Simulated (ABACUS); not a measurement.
# Run report: AgBr, band-structure run

System: AgBr (Fm-3m, 2 atoms in the cell).
Method: Kohn-Sham DFT of a periodic cell, PBE, SG15 ONCV 1.2 PBE, no spin polarisation (ABACUS 3.10.1).

The structure derives from an entry of the Crystallography Open Database. It belongs to a series of runs on one base structure; here: bands on the converged density.

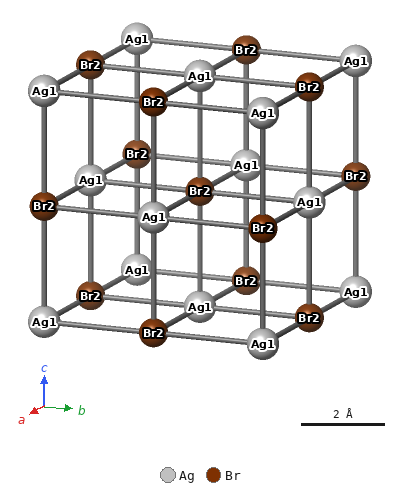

Fig. 1: The input geometry (ball-and-stick view of the cell 4 times as large as that of the calculation, set on its symmetry axes, seen slightly off an axis; atoms are numbered from 1 in the order of the input).

### Input file
```
INPUT_PARAMETERS
suffix              AgBr
calculation         nscf
basis_type          lcao
pseudo_dir          ./
orbital_dir         ./
symmetry            -1
dft_functional      pbe
ecutwfc             100.0
pseudo_rcut         10
nspin               1
nbands              23
ks_solver           genelpa
smearing_method     fd
smearing_sigma      0.00367493
scf_thr             1e-07
scf_nmax            100
mixing_type         broyden
mixing_beta         0.7
init_chg            file
out_band            1
```

### File STRU
```
ATOMIC_SPECIES
Ag 107.8682 Ag_ONCV_PBE-1.2.upf
Br 79.9040 Br_ONCV_PBE-1.2.upf

NUMERICAL_ORBITAL
Ag_confined-atom_7au_4s3p3d1f.orb
Br_confined-atom_7au_3s3p2d1f.orb

LATTICE_CONSTANT
1.8897261246

LATTICE_VECTORS
0.0000000000 2.8701500000 2.8701500000
2.8701500000 0.0000000000 2.8701500000
2.8701500000 2.8701500000 0.0000000000

ATOMIC_POSITIONS
Direct

Ag
0.0
1
0.0000000000 0.0000000000 0.0000000000 1 1 1

Br
0.0
1
0.5000000000 0.5000000000 0.5000000000 1 1 1
```

### File KPT
```
K_POINTS
12
Line
0.00000000 0.00000000 0.00000000 10 // G
0.50000000 0.00000000 0.50000000 10 // X
0.50000000 0.25000000 0.75000000 10 // W
0.37500000 0.37500000 0.75000000 10 // K
0.00000000 0.00000000 0.00000000 10 // G
0.50000000 0.50000000 0.50000000 10 // L
0.62500000 0.25000000 0.62500000 10 // U
0.50000000 0.25000000 0.75000000 10 // W
0.50000000 0.50000000 0.50000000 10 // L
0.37500000 0.37500000 0.75000000 1 // K
0.62500000 0.25000000 0.62500000 10 // U
0.50000000 0.00000000 0.50000000 1 // X
```

Run on 4 threads of AMD EPYC (Zen 5), 16 GiB of memory available, shared host.

Run as:
```bash
OMP_NUM_THREADS=1 mpirun -np 4 abacus > log
```

### The program's output
```
ABACUS v3.10.1

               Atomic-orbital Based Ab-initio Computation at UStc

 ------------------------------------------------------------------------------------

 READING GENERAL INFORMATION
                           global_out_dir = OUT.AgBr/
                           global_in_card = INPUT
                               pseudo_dir = ./
                              orbital_dir = ./
                                    DSIZE = 4
                                    GSIZE = 1

 READING UNITCELL INFORMATION
                                    ntype = 2
                  lattice constant (Bohr) = 1.88973
              lattice constant (Angstrom) = 1

 READING ATOM TYPE 1
                               atom label = Ag
                      L=0, number of zeta = 4
                      L=1, number of zeta = 3
                      L=2, number of zeta = 3
                      L=3, number of zeta = 1
             number of atom for this type = 1

 READING ATOM TYPE 2
                               atom label = Br
                      L=0, number of zeta = 3
                      L=1, number of zeta = 3
                      L=2, number of zeta = 2
                      L=3, number of zeta = 1
             number of atom for this type = 1

                        TOTAL ATOM NUMBER = 2
DIRECT COORDINATES
    atom                   x                   y                   z     mag                  vx                  vy                  vz
taud_Ag1            0.0000000000        0.0000000000        0.0000000000  0.0000        0.0000000000        0.0000000000        0.0000000000
taud_Br1            0.5000000000        0.5000000000        0.5000000000  0.0000        0.0000000000        0.0000000000        0.0000000000

                          Volume (Bohr^3) = 319.11
                             Volume (A^3) = 47.2872

 Lattice vectors: (Cartesian coordinate: in unit of a_0)
                   +0            +2.87015            +2.87015
             +2.87015                  +0            +2.87015
             +2.87015            +2.87015                  +0
 Reciprocal vectors: (Cartesian coordinate: in unit of 2 pi/a_0)
            -0.174207           +0.174207           +0.174207
            +0.174207           -0.174207           +0.174207
            +0.174207           +0.174207           -0.174207
 The esolver type has been set to : ksdft_lcao

                PAO radial cut off (Bohr) = 10

 Read in pseudopotential file is Ag_ONCV_PBE-1.2.upf
                     pseudopotential type = NC
          exchange-correlation functional = PBE
                 nonlocal core correction = 0
                        valence electrons = 19
                                     lmax = 2
                           number of zeta = 0
                     number of projectors = 6
                           L of projector = 0
                           L of projector = 0
                           L of projector = 1
                           L of projector = 1
                           L of projector = 2
                           L of projector = 2
                PAO radial cut off (Bohr) = 10

 Read in pseudopotential file is Br_ONCV_PBE-1.2.upf
                     pseudopotential type = NC
          exchange-correlation functional = PBE
                 nonlocal core correction = 0
                        valence electrons = 7
                                     lmax = 2
                           number of zeta = 0
                     number of projectors = 6
                           L of projector = 0
                           L of projector = 0
                           L of projector = 1
                           L of projector = 1
                           L of projector = 2
                           L of projector = 2
     initial pseudo atomic orbital number = 0

 SETUP THE ELECTRONS NUMBER
            electron number of element Ag = 19
      total electron number of element Ag = 19
            electron number of element Br = 7
      total electron number of element Br = 7
            AUTOSET number of electrons:  = 26
                           occupied bands = 13
                                   NLOCAL = 64
                                   NBANDS = 23
                                   NBANDS = 23
                                   NLOCAL = 64

%%%%%%%%%%%%%%%%%%%%%%%%%%%%%%%%%%%%%%%%%%%%%%%%%%%%%%%%%%%%%%%%%%%%%%%%%%%%%%%%%%%%%%%%%%%%%%%%%%%%%%%%%%
 Warning: the number of valence electrons in pseudopotential > 11 for Ag: [Kr] 4d10 5s1
 Pseudopotentials with additional electrons can yield (more) accurate outcomes, but may be less efficient.
 If you're confident that your chosen pseudopotential is appropriate, you can safely ignore this warning.
%%%%%%%%%%%%%%%%%%%%%%%%%%%%%%%%%%%%%%%%%%%%%%%%%%%%%%%%%%%%%%%%%%%%%%%%%%%%%%%%%%%%%%%%%%%%%%%%%%%%%%%%%%

 SETUP THE PLANE WAVE BASIS
 energy cutoff for charge/potential (unit:Ry) = 400
            fft grid for charge/potential = [ 50, 50, 50 ]
                        fft grid division = [ 5, 5, 5 ]
        big fft grid for charge/potential = [ 10, 10, 10 ]
                                     nbxx = 300
                                     nrxx = 37500

 SETUP PLANE WAVES FOR CHARGE/POTENTIAL
                    number of plane waves = 43215
                         number of sticks = 1627

 PARALLEL PW FOR CHARGE/POTENTIAL
     PROC   COLUMNS(POT)             PW
        1            407          10805
        2            407          10805
        3            407          10803
        4            406          10802
 --------------- sum -------------------
        4           1627          43215
                            number of |g| = 397
                                  max |g| = 36.1749
                                  min |g| = 0.242784

----------- Double Check Mixing Parameters Begin ------------
mixing_type: broyden
mixing_beta: 0.7
mixing_gg0: 1
mixing_gg0_min: 0.1
mixing_ndim: 8
----------- Double Check Mixing Parameters End ------------

 SETUP K-POINTS
                                    nspin = 1
                                   nkstot = 102
K-POINTS DIRECT COORDINATES
 KPOINTS    DIRECT_X    DIRECT_Y    DIRECT_Z  WEIGHT
       1  0.00000000  0.00000000  0.00000000  1.0000
       2  0.05000000  0.00000000  0.05000000  1.0000
       3  0.10000000  0.00000000  0.10000000  1.0000
       4  0.15000000  0.00000000  0.15000000  1.0000
       5  0.20000000  0.00000000  0.20000000  1.0000
       6  0.25000000  0.00000000  0.25000000  1.0000
       7  0.30000000  0.00000000  0.30000000  1.0000
       8  0.35000000  0.00000000  0.35000000  1.0000
       9  0.40000000  0.00000000  0.40000000  1.0000
      10  0.45000000  0.00000000  0.45000000  1.0000
      11  0.50000000  0.00000000  0.50000000  1.0000
      12  0.50000000  0.02500000  0.52500000  1.0000
      13  0.50000000  0.05000000  0.55000000  1.0000
      14  0.50000000  0.07500000  0.57500000  1.0000
      15  0.50000000  0.10000000  0.60000000  1.0000
      16  0.50000000  0.12500000  0.62500000  1.0000
      17  0.50000000  0.15000000  0.65000000  1.0000
      18  0.50000000  0.17500000  0.67500000  1.0000
      19  0.50000000  0.20000000  0.70000000  1.0000
      20  0.50000000  0.22500000  0.72500000  1.0000
      21  0.50000000  0.25000000  0.75000000  1.0000
      22  0.48750000  0.26250000  0.75000000  1.0000
      23  0.47500000  0.27500000  0.75000000  1.0000
      24  0.46250000  0.28750000  0.75000000  1.0000
      25  0.45000000  0.30000000  0.75000000  1.0000
      26  0.43750000  0.31250000  0.75000000  1.0000
      27  0.42500000  0.32500000  0.75000000  1.0000
      28  0.41250000  0.33750000  0.75000000  1.0000
      29  0.40000000  0.35000000  0.75000000  1.0000
      30  0.38750000  0.36250000  0.75000000  1.0000
[... 72 further k points ...]

           k-point number in this process = 102
       minimum distributed K point number = 102

[... K-POINTS CARTESIAN COORDINATES: 102 rows ...]

[... K-POINTS DIRECT COORDINATES: 102 rows ...]

 SETUP PLANE WAVES FOR WAVE FUNCTIONS
     energy cutoff for wavefunc (unit:Ry) = 100
              fft grid for wave functions = [ 50, 50, 50 ]
                    number of plane waves = 6423
                         number of sticks = 451

 PARALLEL PW FOR WAVE FUNCTIONS
     PROC   COLUMNS(POT)             PW
        1            113           1607
        2            113           1606
        3            113           1606
        4            112           1604
 --------------- sum -------------------
        4            451           6423

 SET NONLOCAL PSEUDOPOTENTIAL PROJECTORS
 SET NONLOCAL PSEUDOPOTENTIAL PROJECTORS
 max number of nonlocal projetors among all species is 6

 -------------------------------------------
 NONSELF-CONSISTENT
 -------------------------------------------

 SETUP SEARCHING RADIUS FOR PROGRAM TO SEARCH ADJACENT ATOMS
                  longest orb rcut (Bohr) = 7
   longest nonlocal projector rcut (Bohr) = 2.72
                     search radius (Bohr) = 19.4
              searching radius is (Bohr)) = 19.4
         searching radius unit is (Bohr)) = 1.89
                         PeriodicBoundary = 1
                        Radius(unit:lat0) = 10.3
                                   glayer = [ 5, 5, 5 ]
                             glayer_minus = [ 4, 4, 4 ]

Find the coordinate range of the input atom(unit:lat0).
                                  min_tau = [ -23, -23, -23 ]
                                  max_tau = [ 25.8, 25.8, 25.8 ]
                                BoxNumber = [ 9, 9, 9 ]

 SETUP EXTENDED REAL SPACE GRID FOR GRID INTEGRATION
                          real space grid = [ 50, 50, 50 ]
                 big cell numbers in grid = [ 10, 10, 10 ]
             meshcell numbers in big cell = [ 5, 5, 5 ]
                        extended fft grid = [ 12, 12, 12 ]
                dimension of extened grid = [ 35, 35, 35 ]
                            UnitCellTotal = 125
              Atom number in sub-FFT-grid = 2
    Local orbitals number in sub-FFT-grid = 64
                                ParaV.nnr = 64008
                                 init_chg = file
 try to read charge from file
 Read in the charge density: OUT.AgBr//AgBr-CHARGE-DENSITY.restart

 LCAO ALGORITHM --------------- ION=   1  ELEC=   1--------------------------------
[... levels at 102 k points of this process ...]

 Density error is 0.00000000000
----------------------------------------------------------
     Energy           Rydberg                 eV
----------------------------------------------------------
 E_KohnSham     -314.6761372862      -4281.3884917220
 E_KS(sigma->0) -314.6761344813      -4281.3884535594
 E_Harris       -314.6761372862      -4281.3884917220
 E_band         -26.3035089010       -357.8775984469
 E_one_elec     -180.4376056115      -2454.9795697931
 E_Hartree      98.2016110259        1336.1014627312
 E_xc           -32.4269154366       -441.1908185015
 E_Ewald        -200.0132216542      -2721.3194898336
 E_entropy(-TS) -0.0000056098        -0.0000763251
 E_descf        0.0000000000         0.0000000000
 E_exx          0.0000000000         0.0000000000
 E_Fermi        0.6437952857         8.7592842307
----------------------------------------------------------

 charge density convergence is achieved
 final etot is -4281.3884917 eV
 EFERMI = 8.7592842307 eV

 STATE ENERGY(eV) AND OCCUPATIONS    NSPIN == 1
 1/102 kpoint (Cartesian) = 0.0000 0.0000 0.0000 (1333 pws)
       1       -81.7957      0.0196078
       2       -45.3170      0.0196078
       3       -45.3170      0.0196078
       4       -45.3170      0.0196078
       5       -6.68262      0.0196078
       6        5.57262      0.0196078
       7        5.57262      0.0196078
       8        5.57262      0.0196078
       9        5.57535      0.0196078
      10        5.57535      0.0196078
      11        6.47244      0.0196078
      12        6.47244      0.0196078
      13        6.47244      0.0196078
      14        9.06209    4.58444e-05
      15        18.3327    1.37568e-85
      16        18.3327    1.37568e-85
      17        18.3327    1.37568e-85
      18        20.2473        0.00000
      19        20.2473        0.00000
      20        20.2473        0.00000
      21        20.8971        0.00000
      22        21.4277        0.00000
      23        21.4277        0.00000

 2/102 kpoint (Cartesian) = 0.0000 0.017421 0.0000 (1341 pws)
       1       -81.7957      0.0196078
       2       -45.3170      0.0196078
       3       -45.3170      0.0196078
       4       -45.3170      0.0196078
       5       -6.66944      0.0196078
       6        5.37027      0.0196078
       7        5.54862      0.0196078
       8        5.54862      0.0196078
       9        5.56596      0.0196078
      10        5.57921      0.0196078
      11        6.49108      0.0196078
      12        6.49108      0.0196078
      13        6.54304      0.0196078
      14        9.29120    4.70179e-07
      15        18.1139    1.09426e-83
      16        18.2170    1.39298e-84
      17        18.2170    1.39298e-84
      18        19.2612        0.00000
      19        20.4803        0.00000
      20        20.4803        0.00000
      21        21.2248        0.00000
      22        21.4548        0.00000
      23        22.2889        0.00000

 3/102 kpoint (Cartesian) = 0.0000 0.034841 0.0000 (1334 pws)
       1       -81.7957      0.0196078
       2       -45.3171      0.0196078
       3       -45.3171      0.0196078
       4       -45.3171      0.0196078
       5       -6.63131      0.0196078
       6        4.95309      0.0196078
       7        5.48979      0.0196078
       8        5.48979      0.0196078
       9        5.54664      0.0196078
      10        5.59042      0.0196078
      11        6.53214      0.0196078
      12        6.53214      0.0196078
      13        6.64107      0.0196078
      14        9.88184    3.48346e-12
      15        17.6533    1.09593e-79
      16        17.8757    1.28258e-81
      17        18.0007    1.05281e-82
      18        18.0007    1.05281e-82
      19        21.0459        0.00000
      20        21.0459        0.00000
      21        21.5364        0.00000
      22        22.0143        0.00000
      23        23.2593        0.00000

 4/102 kpoint (Cartesian) = 0.0000 0.052262 0.0000 (1331 pws)
       1       -81.7956      0.0196078
       2       -45.3174      0.0196078
       3       -45.3172      0.0196078
       4       -45.3172      0.0196078
       5       -6.57277      0.0196078
       6        4.52570      0.0196078
       7        5.42194      0.0196078
       8        5.42194      0.0196078
       9        5.51657      0.0196078
      10        5.60792      0.0196078
      11        6.56576      0.0196078
      12        6.56576      0.0196078
      13        6.70548      0.0196078
      14        10.6441    8.33389e-19
      15        16.5792    2.34241e-70
      16        17.1634    1.97334e-75
      17        17.8420    2.51785e-81
      18        17.8420    2.51785e-81
      19        21.6735        0.00000
      20        21.7764        0.00000
      21        21.7764        0.00000
      22        23.0579        0.00000
      23        23.9165        0.00000

 5/102 kpoint (Cartesian) = 0.0000 0.069683 0.0000 (1324 pws)
       1       -81.7956      0.0196078
       2       -45.3177      0.0196078
       3       -45.3174      0.0196078
       4       -45.3174      0.0196078
       5       -6.50097      0.0196078
       6        4.17340      0.0196078
       7        5.36662      0.0196078
       8        5.36662      0.0196078
       9        5.47877      0.0196078
      10        5.63007      0.0196078
      11        6.56715      0.0196078
      12        6.56715      0.0196078
      13        6.73746      0.0196078
      14        11.3574    5.31459e-25
      15        15.5525    1.93937e-61
      16        16.7205    1.38698e-71
      17        17.8094    4.83026e-81
      18        17.8094    4.83026e-81
      19        21.8673        0.00000
      20        22.5767        0.00000
      21        22.5767        0.00000
      22        24.2817        0.00000
      23        24.3985        0.00000

 6/102 kpoint (Cartesian) = 0.0000 0.087103 0.0000 (1320 pws)
       1       -81.7956      0.0196078
       2       -45.3180      0.0196078
       3       -45.3175      0.0196078
       4       -45.3175      0.0196078
       5       -6.42448      0.0196078
       6        3.93354      0.0196078
       7        5.33730      0.0196078
       8        5.33730      0.0196078
       9        5.43697      0.0196078
      10        5.65473      0.0196078
      11        6.52357      0.0196078
      12        6.52357      0.0196078
      13        6.73228      0.0196078
      14        11.6789    8.57474e-28
      15        15.1048    1.49880e-57
      16        16.3464    2.46436e-68
      17        17.9240    4.88505e-82
      18        17.9240    4.88505e-82
      19        22.1189        0.00000
      20        23.3608        0.00000
      21        23.3608        0.00000
      22        24.8613        0.00000
      23        25.6591        0.00000

[... levels at 96 further k points ...]

 --------------------------------------------
 !FINAL_ETOT_IS -4281.388491721988 eV
 --------------------------------------------

 Output bands in file: OUT.AgBr/BANDS_1.dat
```

### Standard output
```
ABACUS v3.10.1

               Atomic-orbital Based Ab-initio Computation at UStc

%%%%%%%%%%%%%%%%%%%%%%%%%%%%%%%%%%%%%%%%%%%%%%%%%%%%%%%%%%%%%%%%%%%%%%%%%%%%%%%%%%%%%%%%%%%%%%%%%%%%%%%%%
 Warning: the number of valence electrons in pseudopotential > 11 for Ag: [Kr] 4d10 5s1
 Pseudopotentials with additional electrons can yield (more) accurate outcomes, but may be less efficient.
 If you're confident that your chosen pseudopotential is appropriate, you can safely ignore this warning.
%%%%%%%%%%%%%%%%%%%%%%%%%%%%%%%%%%%%%%%%%%%%%%%%%%%%%%%%%%%%%%%%%%%%%%%%%%%%%%%%%%%%%%%%%%%%%%%%%%%%%%%%%

 UNIFORM GRID DIM        : 50 * 50 * 50
 UNIFORM GRID DIM(BIG)   : 10 * 10 * 10
 ---------------------------------------------------------
 ---------------------------------------------------------
 SPIN    KPOINTS         PROCESSORS  THREADS     NBASE
 1       102             4           4           64
 ---------------------------------------------------------
 Use Systematically Improvable Atomic bases
 ---------------------------------------------------------
 ELEMENT ORBITALS        NBASE       NATOM       XC
 Ag      4s3p3d1f-7au    35          1
 Br      3s3p2d1f-7au    29          1
 ---------------------------------------------------------
 Initial plane wave basis and FFT box
 ---------------------------------------------------------
 -------------------------------------------
 NONSELF-CONSISTENT :
 -------------------------------------------
 START CHARGE      : file
 ITER       ETOT/eV          EDIFF/eV         DRHO     TIME/s
 GE1     -4.28138849e+03   0.00000000e+00   0.0000e+00   0.42
```

### Summary

| quantity | value |
| --- | --- |
| outcome | converged |
| space group (tolerance 0.01 Å) | Fm-3m (225) |
| electrons treated | 26 |
| Fermi energy of the self-consistent step | 8.776 eV |
| gap on the band path | 0.68 eV |
| wall time | 0.78 s (CPU time 2.9 s) |
| peak memory | 0.48 GiB |

Points of doubt noted for this run: home made orbitals.
